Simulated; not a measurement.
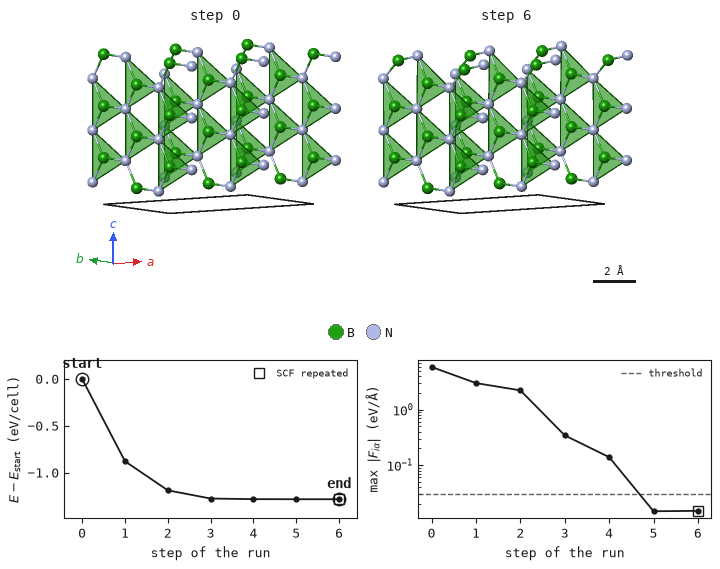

First and last geometry of a constrained relaxation of a slab of composition BN (cut from the R3m phase), with the history of the run. Style: polyhedral. Shown: the 2 × 1 repeat of the cell, outlined in the plane, without the vacuum, from a free direction.

Case: clean slab, lower half held. The slab is the (1 1 0) face of BN. 6 atoms are held fixed.

Theory: DFT PBEsol, scalar-relativistic, plane waves, PAW. Set-up: plane-wave cutoff 420 eV; k-point mesh 8 × 7 × 1; occupations gaussian; smearing width 0.05 eV; no spin polarisation; dipole correction; atoms relaxed in a fixed cell; force threshold 0.03 eV/Å; at most 70 steps.

### Read the history and describe the run.

It converged. The largest move is that of a B atom, 0.37 Å at 40° to the normal (−c side). By element the largest moves are B 0.37 Å, N 0.09 Å. The cell doesn't change. Among the contacts that change: B–B 2.504 → 2.117 Å, B–N 1.446 → 1.301 Å, B–N 1.446 → 1.379 Å, B–N 1.446 → 1.486 Å. Among the angles between lasting bonds that change: N–B–N 120.0° → 150.8°, B–N–B 120.0° → 101.7°, B–N–B 120.0° → 104.8°. After 5 accepted moves (6 points after the start) the energy has fallen by 1.283 eV per cell of the calculation. Largest force component left free by the constraints: 5.9 eV/Å at the start, 0.015 eV/Å at the end. 1 step only repeated the SCF at the same geometry. The run took 3.7 min on 1 thread of Intel(R) Xeon(R) Platinum 8375C CPU @ 2.90GHz (Ice Lake), with other jobs on the host, peak memory 0.69 GiB.
